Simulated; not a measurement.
# Calculations on MoSe₂

## 1. Relaxation

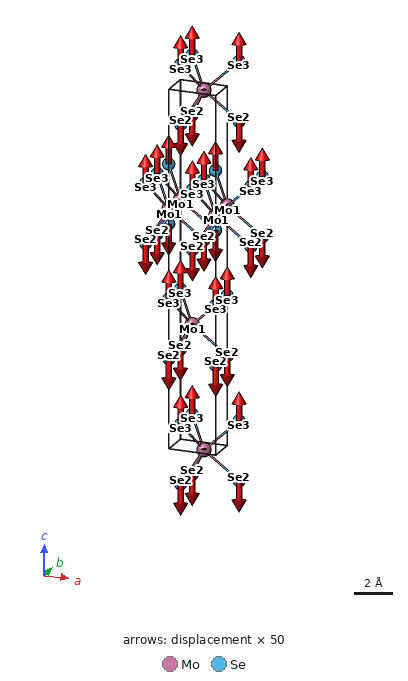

This is a relaxation of a crystal of MoSe$_{2}$ (set up in R3m) (coarse preliminary run). The starting structure is drawn; red arrows show the displacements (the part carried along by the change of the cell is left out), 50 times their true length.

The picture is a ball-and-stick view of the conventional cell (3 times the calculation's cell), seen slightly off an axis. Lengths and directions refer to the drawn axes.

All numbers below come from DFT PBEsol, scalar-relativistic, plane waves, PAW. Settings: plane-wave cutoff 420 eV; k-point mesh 6 × 6 × 6; occupations gaussian; smearing width 0.1 eV; no spin polarisation; cell and atoms relaxed; force threshold 0.05 eV/Å; at most 80 steps.

Which element moves most?

Answer. Selenium: up to 0.035 Å, against 0.003 Å for molybdenum.

What happened in the run?

Answer. The energy falls by 35.5 meV per cell of the calculation in 2 accepted moves (4 points after the start). The largest force component goes from 0.82 to 0.0063 eV/Å. Pressure: 2.88 GPa at the start and 0.01 GPa at the end. The line search rejected the trial step at point 1 of the run, counted from 0. At 1 point the geometry stayed and the basis and grid were re-selected for the new cell (energy shift of less than 0.05 meV per cell of the calculation at most each time). Se2 moves most relative to the cell: 0.035 Å along −c. By element the largest moves are Se 0.035 Å, Mo 0.003 Å. Cell: a = b 3.292 → 3.272 Å (−0.6 %), c 19.392 → 19.596 Å (+1.0 %). Volume −0.2 %. Among the contacts that change: Mo1–Se2 2.491 → 2.517 Å. Among the angles between lasting bonds that change: Se2–Mo1–Se3 80.6° → 82.7°. The space group stays R3m (No. 160). Cost: 4.5 s on 2 threads of AMD EPYC 9R45 96-Core Processor (Zen 5), on a shared host, peak memory 0.43 GiB.

## 2. Relaxation

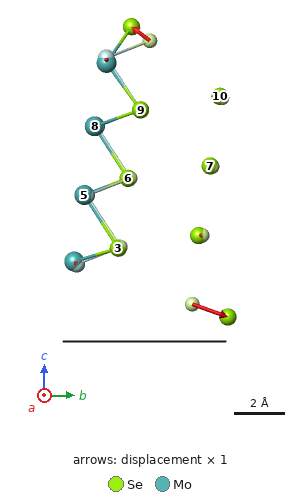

A relaxation of a slab of composition MoSe2 (cut from the R3m phase). The starting structure is drawn faded, the final one solid; red arrows show the displacements, at their true length.

The picture is a ball-and-stick view of the 2 × 1 repeat of the cell, outlined in the plane, without the vacuum, seen along the a axis.

Case: (1 0 1) slab, atoms relaxed. The slab is the (1 0 1) face of MoSe2.

These are results of an electronic-structure code, DFT PBEsol, scalar-relativistic, plane waves, PAW, not measurements.

Input
```yaml
crystal:
  lattice:
    - [3.272059091, 0.0, 0.0]
    - [-1.6360295455, 6.6328406951, 0.0]
    - [0.0, 0.0, 25.7456148994]
  atoms:
    - { symbol: Se, position: [0.8964036888, 0.7928073776, 0.2913117449] }
    - { symbol: Mo, position: [0.0408005389, 0.0816010778, 0.354739387] }
    - { symbol: Se, position: [0.6749710357, 0.3499420715, 0.3818590894] }
    - { symbol: Se, position: [0.4268232647, 0.8536465295, 0.4002548001] }
    - { symbol: Mo, position: [0.5712201148, 0.1424402297, 0.4636824422] }
    - { symbol: Se, position: [0.2053906117, 0.4107812234, 0.4908021447] }
    - { symbol: Se, position: [0.9572428407, 0.9144856814, 0.5091978553] }
    - { symbol: Mo, position: [0.1016396908, 0.2032793816, 0.5726254975] }
    - { symbol: Se, position: [0.7358101877, 0.4716203753, 0.5997451999] }
    - { symbol: Se, position: [0.4876624167, 0.9753248333, 0.6181409106] }
    - { symbol: Mo, position: [0.6320592668, 0.2641185335, 0.6815685527] }
    - { symbol: Se, position: [0.2662297636, 0.5324595272, 0.7086882551] }
basis:
  ecutwfc: 420
kpoints:
  mp_grid: { grid: [8, 4, 1] }
hamiltonian:
  xc: pbesol
scf:
  occupations: { method: gaussian, width: 0.05 }
output:
  forces: true
  eigenvalues: true
relax:
  adjacent_minimum: "off"
  f_tol: 0.02
  max_steps: 60
efield:
  axis: 3
  dipole_correction: true
  ramp_width: 0.04
```

Command:
```bash
dft run input.yaml --threads 2 --pin off --max-ram 5120MiB --backend cpu --events-out ev --progress --plain --runs-dir out
```

> Which element moves most?

Selenium: up to 1.55 Å, against 0.21 Å for molybdenum.

> What happened in the run?

The energy falls by 1.803 eV per cell of the calculation in 11 accepted moves (14 points after the start). The largest force component goes from 2.5 to 0.0094 eV/Å. The line search rejected the trial steps at points 9, 11, 13 of the run, counted from 0. The forces were under the threshold at step 10 (counted from 0), but the run went on from there. Se1 moves most relative to the layer's centre: 1.55 Å at 70° to the normal (−c side). By element the largest moves are Se 1.55 Å, Mo 0.21 Å. The cell doesn't change. Near-neighbour distances that change, for instance: Se1–Se4 3.272 → 3.905 Å, Se1–Se4 (another image) 3.272 → 3.875 Å, Se9–Se12 3.272 → 3.786 Å, Se1–Mo2 2.517 → 2.292 Å. Bond angles that change, for instance: Se1–Mo2–Se4 81.1° → 109.3°, Se1–Mo2–Se3 135.9° → 108.6°, Se1–Mo2–Se4 81.1° → 108.1°.

## 3. A change

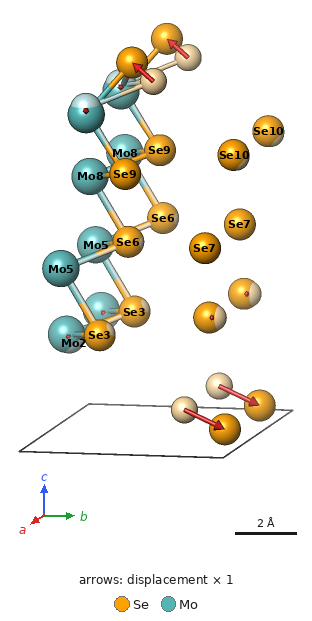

A (1 0 1) slab of MoSe₂ as cut from the relaxed bulk, drawn pale, and a changed version of it, drawn solid. The red arrows show how the atoms are displaced, at true length. The picture is a ball-and-stick view of the 2 × 1 repeat of the cell, outlined in the plane, without the vacuum, seen slightly off an axis.

Method: DFT PBEsol, scalar-relativistic, plane waves, PAW. Set-up: plane-wave cutoff 420 eV; occupations gaussian; no spin polarisation. The k-mesh is chosen for each cell (12×12×12, 8×4×1). Smearing widths differ between the runs.

### Describe the change and its computed effect.

The atoms of the slab are relaxed at the bulk's in-plane cell. The surface energy (mean of the two faces) falls from 2.06 to 1.39 J/m². The top spacing, between the Se and Mo planes, goes from 0.70 to 1.48 Å (+112.1 %), the bottom one (Se to Mo) from 1.63 to 2.26 Å (+38.6 %). The lattice vectors keep their values. The atom that moves furthest relative to the layer's centre is a Se atom (1.55 Å at 70° to the normal (−c side)). By element the largest moves are Se 1.55 Å, Mo 0.21 Å. Among the bonded contacts that change: Mo–Se 2.517 → 2.292 to 2.575 Å.
